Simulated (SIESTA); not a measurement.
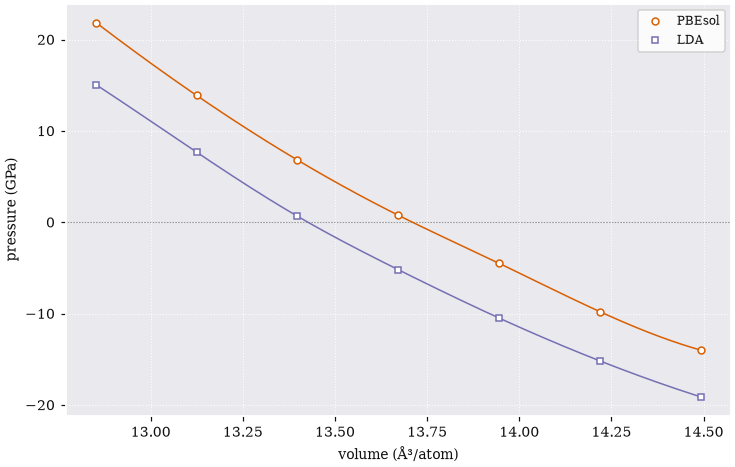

The plot gives the computed pressure against volume, with one curve for each functional, for Rh (space group Fm-3m).

Computed with SIESTA 5.4.2: DFT in numerical atomic orbitals with pseudopotentials, no spin polarisation; energies at scaled volumes of the given cell, shape and fractions fixed, counted from the fit's minimum, third-order Birch-Murnaghan fit. All runs: no spin polarisation.

```tsv
setting	value
k mesh	12×12×12
occupations	Fermi–Dirac
smearing width	0.05 eV
potentials	PseudoDojo 0.4 standard, converted to PSML, two zetas on semicore shells
```

**Order the curves by fitted equilibrium volume, smallest first.**

LDA 13.431, PBEsol 13.706 Å³/atom.

**Order the curves by fitted bulk modulus, smallest first.**

PBEsol 287.8, LDA 307.0 GPa.

**For PBEsol: read off the course of the pressure.**

It falls from 21.86 GPa at volume 12.85 Å³/atom to −14.00 GPa at 14.49 Å³/atom, and changes sign near 13.71 Å³/atom.

Caveats: mulliken charges mean little with such far-reaching orbitals.

Wall times: PBEsol single point (7 runs), 26 to 35 s each; LDA single point (7 runs), 31 to 42 s each; PBEsol equation of state, 3.6 min; LDA equation of state, 4.3 min. They ran on one thread of Arm Neoverse V1 or Arm Neoverse V2. The times give a sense of scale, and aren't a controlled comparison. The hosts were shared with other jobs.
